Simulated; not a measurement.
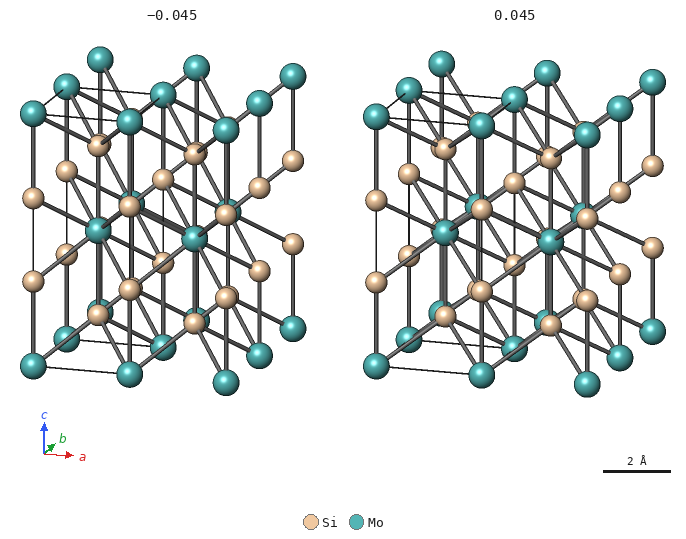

A crystal of Si$_{2}$Mo (set up in I4/mmm), under uniaxial strain along a (b, c and atoms relaxed), with energies (extrapolated to zero smearing) counted from the relaxed crystal, which is the row at zero. The picture shows the first and the last member. A ball-and-stick model of the cell of the calculation, repeated 2 × 2 × 1 with one cell outlined, seen slightly off an axis.

Computed with an electronic-structure code: DFT PBE, scalar-relativistic, plane waves, PAW. Set-up: plane-wave cutoff 420 eV; k-point mesh 12 × 12 × 6; occupations gaussian; smearing width 0.1 eV; no spin polarisation; force threshold 0.008 eV/Å.

```csv
strain,energy (meV/atom),a (Å),b (Å),c (Å)
−0.045,32.13,3.072,3.257,7.926
−0.03,14.02,3.120,3.243,7.907
−0.015,?,?,?,?
0.0,0.00,3.217,3.217,7.873
0.015,3.27,3.265,3.205,7.857
0.03,12.71,3.313,3.194,7.843
0.045,27.98,3.362,3.183,7.830
```

Q: One row is withheld. What does the calculation give there?

A: A parabola through three neighbouring rows (−0.045, −0.03, 0.0) gives, with Lagrange weights, (−0.3333)(32.13) + (1.0000)(14.02) + (0.3333)(0.00) = 3.31 meV/atom. The calculation gives 3.48 meV/atom (a = 3.169 Å, b = 3.230 Å, c = 7.889 Å). The estimate is 0.17 meV/atom too low. From the first member to the last: Mo–Mo 3.072 → 3.362 Å, Mo–Si 2.593 → 2.649 Å, Mo–Si 2.654 → 2.626 Å.

The whole series:

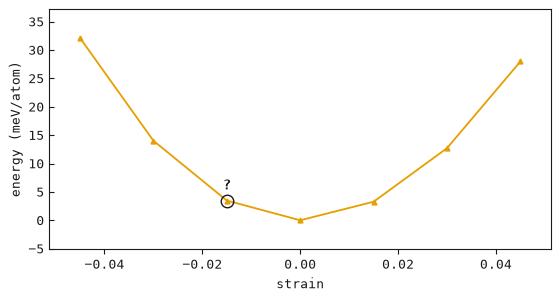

Wall-clock times with 6 atoms in the input, where recorded: PBE single point, 14 s on one thread of Arm Neoverse V1; PBE cell relaxation (6 runs), 61 s to 2 min each on one thread of Intel Xeon 6975P-C (Granite Rapids). Launch command: `dft run input.yaml --threads 1 --pin off --max-ram 2560MiB --backend cpu --events-out ev --progress --plain --runs-dir out`. The times give a sense of scale, and aren't a controlled comparison. The hosts were shared, and the program was a development build.
